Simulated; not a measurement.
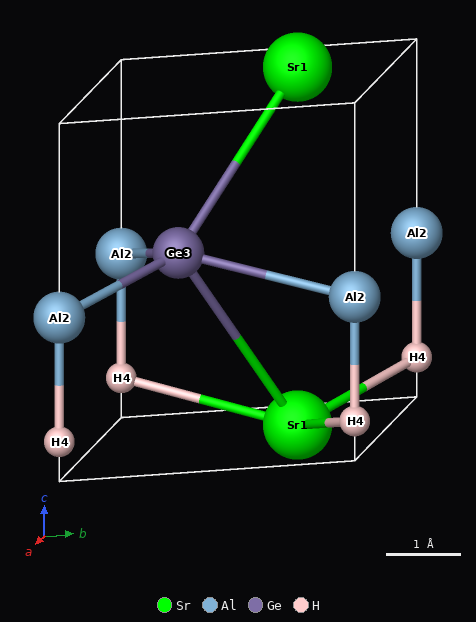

**Figure 1.** The structure (ball-and-stick view of the cell of the calculation, seen slightly off an axis; atoms are numbered from 1 in the order of the input).

**GW calculation, with input and output: SrAlGeH**

The run: GW calculation of SrAlGeH (P3m1, 4 atoms in the cell). Method and program: G0W0 on PBE, plane waves, PAW, no spin polarisation.

The structure derives from a Materials Project entry. The geometry comes from this level: r2SCAN. Figures and captions count atoms from 1; the log counts them from 0 in places.

## Log
```
Engine: dft, aarch64-unknown-linux-gnu
Pseudopotentials: kind: paw
Pseudopotential: Sr, paw, valence charge 10, recommended cutoff 420 eV (normal), Sr.paw
Pseudopotential: Al, paw, valence charge 3, recommended cutoff 420 eV (normal), Al.paw
Pseudopotential: Ge, paw, valence charge 14, recommended cutoff 420 eV (normal), Ge.paw
Pseudopotential: H, paw, valence charge 1, recommended cutoff 420 eV (normal), H.paw
Functional definition: PBE
  parameter kappa = 0.804
  parameter beta = 0.06672455060314922
  exchange = pbe_x(kappa = kappa, mu = beta*pi^2/3)
  correlation = pbe_c(beta = beta)
Crystal: 4 atoms, lattice volume = 77.628 Å³
Basis set: ecut = 420 eV, 1499 PW (Γ)
Bands: 18, of which v1, the nominal top of the filled ones, is band 14 counted from 1 (13 counted from 0)
Symmetry: 6 space group operations
Space group: P3m1 (ITA 156), of the structure as read, at distance tolerance 4.3e-5 Å
k-points: 24 of 144 (time reversal used)
Non-local potential: Sr, projectors of the file, l = 0: 3, l = 1: 2, l = 2: 2
Non-local potential: Al, projectors of the file, l = 0: 2, l = 1: 2, l = 2: 1
Non-local potential: Ge, projectors of the file, l = 0: 2, l = 1: 2, l = 2: 3, l = 3: 1
Non-local potential: H, projectors of the file, l = 0: 2, l = 1: 1
PAW form: soft (Blöchl's): semilocal exchange-correlation on the pseudo side does not see the compensation charge
PAW one-centre angular grid: Sr, 110 points (default); XC on 64 Gauss nodes
PAW one-centre angular grid: Al, 110 points (default); XC on 64 Gauss nodes
PAW one-centre angular grid: Ge, 590 points (default); XC on 64 Gauss nodes
PAW one-centre angular grid: H, 110 points (default); XC on 64 Gauss nodes
Initial density: superposition of atomic densities (neutral atoms: chi_scale 0, normalization atom), corrected by the library's trained network
Initial wavefunctions: pseudopotential atomic-orbital guess
Functional: x = pbe(κ = 0.804, μ = 0.2195149727645171), c = pbe(β = 0.06672455060314922)
SCF iter   1: F=—  HF=-8394.593561 eV  |F-HF|=—  |Δ(HF+E_count)|=         —  Δρ=2.39e-3  dr2=5.02e-3  ethr=1.77e-3  ⟨swp⟩=5.1  Hψ=2090  notcnv=0  defer=19
preconditioner: auto → Resta (q_TF=auto, 2.302 Å⁻¹)  ε∞=4.6  [insulator: Δε(μ)=0.747 eV  Ē_g=7.055 eV  n_scr=20 (ndim 8)  ℏωp=13.3 eV  f_vac=0.000  ε∞_Penn≈4.6]
SCF iter   2: F=—  HF=-8394.593702 eV  |F-HF|=—  |Δ(HF+E_count)|=   1.41e-4  Δρ=1.48e-3  dr2=2.13e-3  ethr=1.79e-5  ⟨swp⟩=2.2  Hψ=862  notcnv=0  defer=44
SCF iter   3: F=—  HF=-8394.593676 eV  |F-HF|=—  |Δ(HF+E_count)|=   2.61e-5  Δρ=5.23e-4  dr2=3.08e-4  ethr=7.61e-6  ⟨swp⟩=2.9  Hψ=824  notcnv=0  defer=46
SCF iter   4: F=—  HF=-8394.593472 eV  |F-HF|=—  |Δ(HF+E_count)|=   2.05e-4  Δρ=1.82e-4  dr2=6.09e-5  ethr=1.10e-6  ⟨swp⟩=2.0  Hψ=764  notcnv=0  defer=46
SCF iter   5: F=—  HF=-8394.593463 eV  |F-HF|=—  |Δ(HF+E_count)|=   8.80e-6  Δρ=8.34e-5  dr2=1.16e-5  ethr=2.18e-7  ⟨swp⟩=2.0  Hψ=502  notcnv=0  defer=9
SCF iter   6: F=—  HF=-8394.593462 eV  |F-HF|=—  |Δ(HF+E_count)|=   4.92e-7  Δρ=1.44e-5  dr2=2.09e-7  ethr=4.15e-8  ⟨swp⟩=3.0  Hψ=743  notcnv=0  defer=12
SCF iter   7: F=-8394.593462 eV  HF=-8394.593462 eV  |F-HF|=8.45e-9  |Δ(HF+E_count)|=   6.35e-8  Δρ=3.64e-6  dr2=1.47e-8  ethr=3.57e-10  ⟨swp⟩=6.4  Hψ=2021  notcnv=0
SCF 1 converged in 7 iterations: F = -8394.593462 eV  dr2 = 1.47e-8
  greatest PAW one-centre occupation: 0.998 electrons in one spin orbital (limit 2), on the Ge atom at site 2 (counted from 0), in its partial waves of l = 2
```

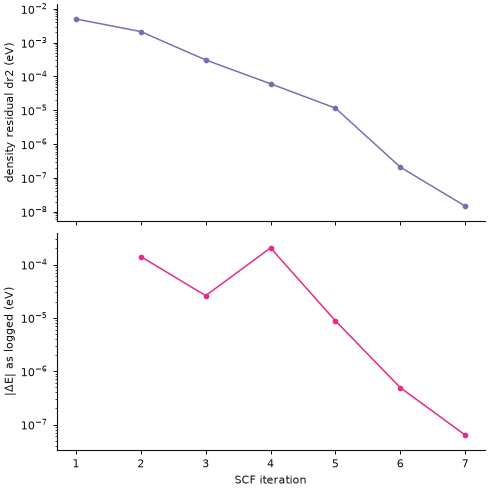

**Figure 2.** Convergence of the self-consistent field: density residual dr2 and size of the energy change against the SCF iteration. The residual falls at every step.

```
NSCF: frozen V_eff on 24 k-points
G₀W₀ screening: q 1/24
G₀W₀ screening: q 2/24 (q-point 16)
G₀W₀ screening: q 3/24 (q-point 18)
G₀W₀ screening: q 4/24 (q-point 19)
G₀W₀ screening: q 5/24 (q-point 20)
G₀W₀ screening: q 6/24 (q-point 21)
G₀W₀ screening: q 7/24 (q-point 4)
G₀W₀ screening: q 8/24 (q-point 5)
G₀W₀ screening: q 9/24 (q-point 6)
G₀W₀ screening: q 10/24 (q-point 7)
G₀W₀ screening: q 11/24 (q-point 8)
G₀W₀ screening: q 12/24 (q-point 9)
G₀W₀ screening: q 13/24 (q-point 10)
G₀W₀ screening: q 14/24 (q-point 11)
G₀W₀ screening: q 15/24 (q-point 13)
G₀W₀ screening: q 16/24 (q-point 15)
G₀W₀ screening: q 17/24
G₀W₀ screening: q 18/24 (q-point 23)
G₀W₀ screening: q 19/24 (q-point 12)
G₀W₀ screening: q 20/24 (q-point 14)
G₀W₀ screening: q 21/24 (q-point 2)
G₀W₀ screening: q 22/24
G₀W₀ screening: q 23/24 (q-point 24)
G₀W₀ screening: q 24/24 (q-point 3)
G₀W₀ self-energy: k 1/14
G₀W₀ self-energy: k 2/14
G₀W₀ self-energy: k 3/14
G₀W₀ self-energy: k 4/14
G₀W₀ self-energy: k 5/14
G₀W₀ self-energy: k 6/14
G₀W₀ self-energy: k 7/14
G₀W₀ self-energy: k 8/14
G₀W₀ self-energy: k 9/14
G₀W₀ self-energy: k 10/14
G₀W₀ self-energy: k 11/14
G₀W₀ self-energy: k 12/14
G₀W₀ self-energy: k 13/14
G₀W₀ self-energy: k 14/14
SCF converged after 7 iterations
Free energy (F): -8394.593462 eV
Harris-Foulkes:  -8394.593462 eV  (|F-HF|=8.45e-9)
Internal energy: -8394.593462 eV  (E = F + TS)
E sigma→0 (E₀):  -8394.593462 eV
Fermi energy:    7.545835 eV
--- Per-component energies (eV) ---
  E_band       = -235.667828
  E_kinetic    = 394.166631
  E_local      = -3306.648612  (includes V_loc(G=0)·N_el)
  E_nonlocal   = 632.023610
  E_hartree    = 1335.928287
  E_xc         = -298.402727
  E_vxc        = -268.354542  (∫ρ·V_xc dr)
  E_paw        = -5182.781119  (= ΣΔE_a)
  E_vpaw       = -358.714217  (= ΣTr[D̂ρ^β])
  E_aug_tail   = -0.000935  (compensation charges beyond the density's cutoff)
  E_ewald      = -1968.878598
  E_smearing   = -0.000000  (= −TS)
  E_closure    = 0.000000  (closes the sum)
  Σ components = -8394.593462   (vs F -8394.593462, Δ=0.00e0)
--- Band table (eV; the first three rows and the last of 24) ---
  k-point 0: bands = ["-27.5614", "-15.8949", "-15.8949", "-15.8531", "-15.8531", "-15.8505", "-9.6725", "-9.5080", "-9.5080", "-2.2402", "2.9184", "6.1762", "7.0717", "7.0717", "9.0260", "10.8306", "10.8306", "12.0613"]
  k-point 1: bands = ["-27.5610", "-15.8949", "-15.8949", "-15.8532", "-15.8532", "-15.8503", "-9.7024", "-9.5066", "-9.5066", "-1.9885", "2.2134", "6.8407", "7.2453", "7.2453", "9.2643", "10.0227", "10.0227", "11.1991"]
  k-point 2: bands = ["-27.5606", "-15.8949", "-15.8949", "-15.8533", "-15.8533", "-15.8501", "-9.7318", "-9.5052", "-9.5052", "-1.6812", "1.5724", "7.4611", "7.4611", "7.5458", "9.2178", "9.6038", "9.6038", "10.4863"]
  k-point 23: bands = ["-27.5468", "-15.8936", "-15.8926", "-15.8546", "-15.8538", "-15.8473", "-9.6725", "-9.6591", "-9.6404", "-0.2446", "1.5080", "3.7953", "4.6952", "6.4127", "9.8396", "11.5720", "12.6541", "12.7565"]
--- G₀W₀: contour deformation, 7 samples at zero and on the imaginary axis and 1 off it, 144 q-points, 231 empty bands' worth ---
  eigenvalues of the whole cell's RPA ε∞ on this k-mesh (on a slab, of 1 + 4πα/V) = 10.5304, 16.1339, 16.1339; static W/v taken at q = 0 is 0.072095
  gw.qp_kpoints: band_edges: 14 of 24 stored k-points solved, in 1 pass; an edge of the gap read off the rows below is read off those points alone
    valence top: of the k-points left out ik 6 came nearest to being solved in a further pass, in band 14 (counted from 1, as in the quasiparticle table): it holds the edge there only if its correction is more favourable than any solved in that band by at least 0.663 eV; those differ by 0.086 eV
    conduction bottom: of the k-points left out ik 13 came nearest to being solved in a further pass, in band 15 (counted from 1, as in the quasiparticle table): it holds the edge there only if its correction is more favourable than any solved in that band by at least 0.748 eV; those differ by 0.232 eV
    ik  band        ε_KS         Σx   Σc(E_QP)       V_xc       Z   E_QP_lin       E_QP  E_QP is
     0    13      7.0717   -13.3083     0.7345   -12.1122  0.7505     6.6064     6.6102  root
     0    14      7.0717   -13.3083     0.7345   -12.1122  0.7505     6.6064     6.6102  root
     0    15      9.0260    -8.0190    -3.6687   -11.7916  0.7595     9.1300     9.1298  root
     0    16     10.8306    -6.6600    -4.3029   -11.0250  0.7392    10.8929    10.8927  root
     1    13      7.2453   -13.4396     0.6858   -12.2847  0.7523     6.7726     6.7762  root
     1    14      7.2453   -13.4396     0.6858   -12.2847  0.7523     6.7726     6.7762  root
     1    15      9.2643    -8.4030    -3.8224   -12.3812  0.7571     9.4205     9.4201  root
     1    16     10.0227    -6.7982    -4.1203   -11.0648  0.7537    10.1694    10.1690  root
     2    13      7.4611   -13.7214     0.6722   -12.5607  0.7539     6.9689     6.9726  root
     2    14      7.5458   -12.8910     0.8246   -11.5388  0.7488     7.0138     7.0184  root
     2    15      9.2178    -9.0932    -3.8294   -13.1259  0.7572     9.4218     9.4211  root
     2    16      9.6038    -6.8548    -3.9916   -11.0074  0.7587     9.7652     9.7647  root
     3    13      6.3392   -12.4804     1.2108   -10.7976  0.7266     5.8604     5.8673  root
     3    14      6.7957   -13.5001     0.9124   -12.1018  0.7465     6.3052     6.3098  root
     3    15      9.4245    -6.8845    -3.8718   -10.8151  0.7586     9.4834     9.4833  root
     3    16     10.6788    -7.0570    -4.3037   -11.5065  0.7469    10.8252    10.8247  root
     4    13      6.8638   -13.4920     0.8727   -12.1306  0.7476     6.3707     6.3751  root
     4    14      7.0753   -12.8088     0.8997   -11.4018  0.7446     6.5630     6.5680  root
     4    15      9.4738    -6.7391    -3.8923   -10.7008  0.7563     9.5432     9.5431  root
     4    16      9.9575    -6.8416    -4.2575   -11.2916  0.7571    10.1507    10.1500  root
     5    13      6.8321   -13.3710     0.8162   -12.0819  0.7472     6.3552     6.3592  root
     5    14      7.0239   -12.5720     0.9520   -11.1143  0.7436     6.5131     6.5184  root
     5    15      9.4028    -7.4175    -3.8744   -11.4064  0.7576     9.5176     9.5173  root
     5    16     10.3862    -6.7492    -4.2738   -11.2300  0.7545    10.5941    10.5932  root
     7    13      6.3555   -13.7760     1.1897   -12.0725  0.7395     5.8358     5.8417  root
     7    14      6.7179   -12.1963     0.8663   -10.8732  0.7389     6.2560     6.2610  root
     7    15      8.7076    -7.0209    -3.5513   -10.5832  0.7624     8.7187     8.7187  root
     7    16      9.9318    -6.5228    -4.0221   -10.6081  0.7578     9.9950     9.9949  root
     8    13      6.2539   -13.6168     1.1815   -11.9333  0.7377     5.7464     5.7519  root
     8    14      6.8608   -12.5086     0.9669   -11.0351  0.7411     6.3483     6.3542  root
     8    15      8.5666    -6.7528    -3.5947   -10.3819  0.7642     8.6011     8.6011  root
     8    16      9.9480    -6.6294    -4.0990   -10.8263  0.7568    10.0461    10.0458  root
    11    13      6.1714   -13.8746     1.2956   -12.0567  0.7365     5.6429     5.6491  root
    11    14      6.9802   -12.0467     0.6521   -10.9489  0.7448     6.5305     6.5344  root
    11    15      8.2971    -7.2888    -3.2587   -10.5186  0.7627     8.2682     8.2682  root
    11    16      9.8503    -7.1474    -4.0690   -11.3238  0.7561     9.9579     9.9577  root
    12    13      6.0017   -13.6860     1.3139   -11.8676  0.7339     5.4905     5.4971  root
    12    14      6.5184   -12.3690     1.0864   -10.7975  0.7335     6.0266     6.0333  root
    12    15      8.4116    -6.9760    -3.5151   -10.5026  0.7646     8.4231     8.4231  root
    12    16     10.4853    -6.6255    -4.1993   -10.9136  0.7470    10.5742    10.5740  root
    15    13      5.7352   -13.1946     1.3542   -11.3599  0.7251     5.2478     5.2548  root
    15    14      6.8632   -12.8135     1.0059   -11.3044  0.7411     6.3542     6.3599  root
    15    15      9.6462    -5.9980    -4.0789   -10.1770  0.7588     9.7464     9.7462  root
    15    16     10.4804    -7.0601    -4.4143   -11.6481  0.7429    10.6548    10.6541  root
    17    13      5.2765   -13.8296     1.6961   -11.6207  0.7177     4.7569     4.7638  root
    17    14      6.9213   -12.3857     0.8106   -11.1122  0.7418     6.4538     6.4585  root
    17    15      8.9960    -6.5117    -3.7042   -10.2637  0.7614     9.0437     9.0437  root
    17    16     10.0183    -6.1109    -4.0732   -10.2547  0.7568    10.0891    10.0889  root
    21    13      4.8812   -14.6029     2.1743   -11.8401  0.7145     4.2862     4.2927  root
    21    14      6.9019   -12.3340     0.8032   -11.0743  0.7407     6.4407     6.4454  root
    21    15      8.8317    -6.4704    -3.6797   -10.2084  0.7624     8.8900     8.8900  root
    21    16     10.3835    -5.8772    -4.2086   -10.1717  0.7525    10.4695    10.4693  root
    23    13      4.6952   -14.0114     2.0853   -11.4164  0.7036     4.1805     4.1855  root
    23    14      6.4127   -12.7956     1.4002   -10.8641  0.7282     5.8721     5.8814  root
    23    15      9.8396    -5.7670    -4.1239    -9.9152  0.7651     9.8640     9.8640  root
    23    16     11.5720    -7.0378    -5.0983   -12.4992  0.7284    11.9387    11.9352  root
```

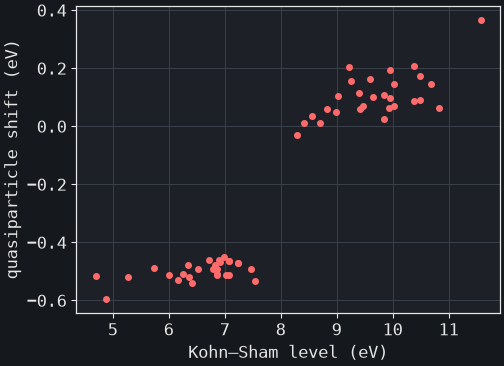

**Figure 3.** Quasiparticle corrections (linearised) against the Kohn–Sham levels, for the bands and k-points computed. On this mesh the gap goes from 0.75 to 1.25 eV.

This output came from the following input.

## Input file
```yaml
crystal:
  lattice:
    - [4.241297615, 0.0, 0.0]
    - [-2.1206488075, 3.6730714796, 0.0]
    - [0.0, 0.0, 4.9829875378]
  atoms:
    - { symbol: Sr, position: [0.3333333333, 0.6666666667, 0.0002235292] }
    - { symbol: Al, position: [0.0, 0.0, 0.4579729869] }
    - { symbol: Ge, position: [0.6666666667, 0.3333333333, 0.5598753062] }
    - { symbol: H, position: [0.0, 0.0, 0.1111261778] }
kpoints:
  mp_grid: { grid: [6, 6, 4] }
hamiltonian:
  xc: pbe
scf:
  occupations: { method: fixed }
gw:
  n_empty_bands: 231
  ecut_chi: 120
  qp_bands: [v2, c2]
  qp_kpoints: band_edges
  screening: { model: contour_deformation }
```

Launch command:
```bash
dft run input.yaml --threads 2 --pin off --max-ram 2211MiB --backend cpu --events-out ev --progress --plain --runs-dir out
```

## Summary

| quantity | value |
| --- | --- |
| outcome | converged |
| space group (tolerance 0.01 Å) | P3m1 (156) |
| electrons treated | 28 |
| free energy | −8394.5935 eV |
| Fermi energy | 7.546 eV |
| gap on the k-point mesh | 0.75 eV |
| quasiparticle gap on the mesh | 1.25 eV |
| hardware | 2 threads of Arm Neoverse V2, 24 GiB of memory available, shared host |
| wall time | 6.3 min (CPU time 12 min) |
| peak memory | 0.73 GiB |

## Remarks

The GW levels are not extrapolated in basis or mesh.
